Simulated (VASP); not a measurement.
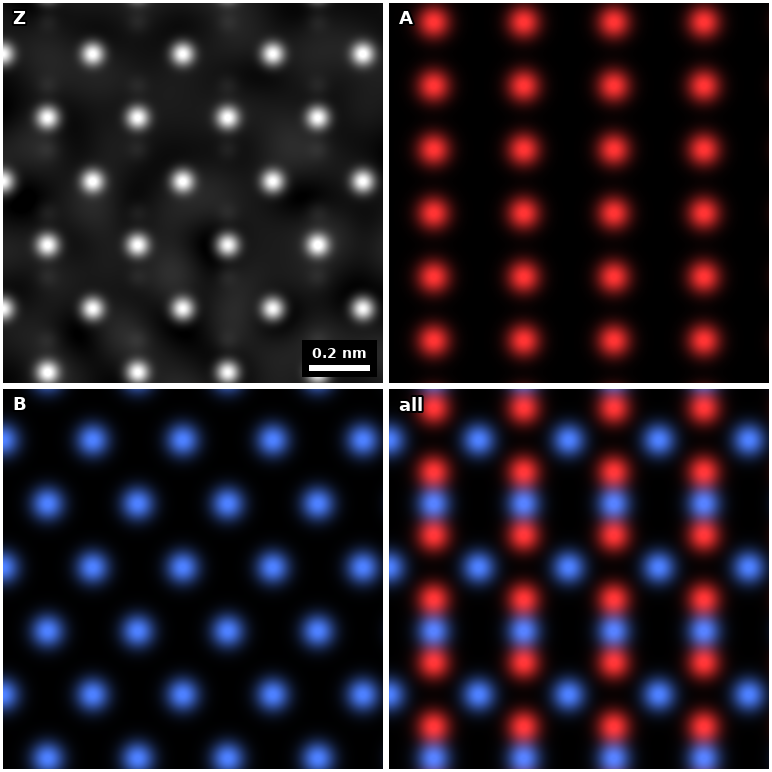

Cu2O (Pn-3m, No. 224) along [110]. Panel Z: Simulated incoherent Z contrast: every atom adds Z^1.8 spread by a probe of 0.58 Å full width; channelling and multiple scattering are left out. The display is stretched by a gamma of 0.8; percentages refer to the linear signal. The speckle of an amorphous layer was added. The other panels are simulated element maps (the number of atoms of one element along the beam, blurred by 0.9 Å; each on its own scale, no channelling); the last overlays them. Model: the end point of a relaxation with VASP, VASP Kohn-Sham DFT of a periodic cell, PBE, VASP PAW PBE potentials, recommended.

```
Cu O
1.0
     4.30745    0.00000    0.00000
     0.00000    4.30745    0.00000
     0.00000    0.00000    4.30745
Cu O
4 2
Direct
  0.25000 0.75000 0.25000
  0.25000 0.25000 0.75000
  0.75000 0.25000 0.25000
  0.75000 0.75000 0.75000
  0.00000 0.00000 0.00000
  0.50000 0.50000 0.50000
```

> Which element does each lettered map show?

A: O, B: Cu. The projected cell (3.05 × 4.31 Å, 90°) holds 4 columns: 2 of Cu and 2 of O. No column is shared by two of the mapped elements.

Timing: the PBE cell relaxation behind this (6 atoms in its input) took 2.6 min (wall time) on one MPI rank of Intel Xeon Platinum 8559C (Emerald Rapids). Command: `mpirun -np 1 vasp_std > vasp.out`. The host was shared with other jobs.
